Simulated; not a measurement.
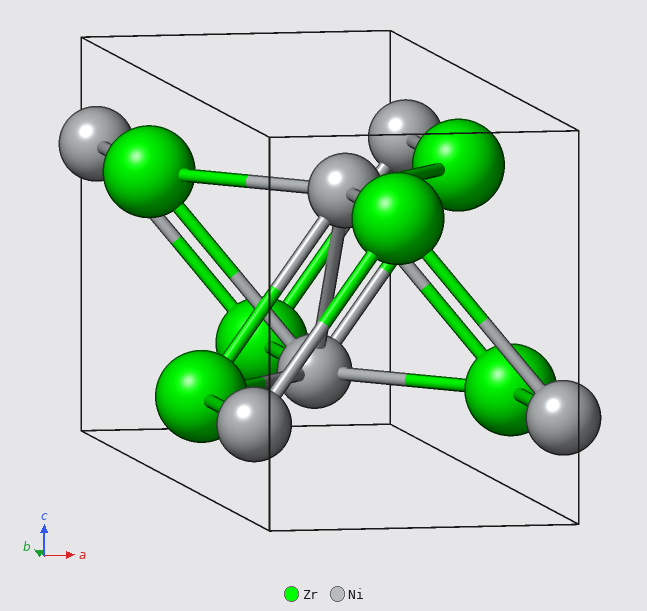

Structure drawing (ball-and-stick), viewed slightly off an axis. Lines trace the edges of the conventional unit cell.

Bonds are drawn for Ni–Ni up to 2.67 Å, Ni–Zr up to 2.74 Å (cut-off distances).

**Formula?**

ZrNi. The cell holds 4 Zr, 4 Ni, counting shared atoms by their share.

**Which Bravais lattice does it have?**

Base-centred orthorhombic.

**What is the Hermann-Mauguin symbol of the space group?**

Cmcm (No. 63), with Zr on 4c and Ni on 4c.

**How far does the bonding extend?**

The bonds build a three-dimensional framework.

It derives from a structure as deposited in the Crystallography Open Database. The cell was then strained or its atoms displaced on purpose. It was run through an electronic-structure code as a DFT input.

At this level of theory the cell isn't at rest (compressed, at 55 GPa and force components up to 1.2 eV/Å), so its distances can differ from those at equilibrium, the more so the softer the solid.

Timing: the run behind this (4 atoms in its input) took 5.3 s of wall time on 2 threads of Arm Neoverse V1, with a peak memory of 0.42 GiB. The host was shared, so the time is rough. The program was a development build.
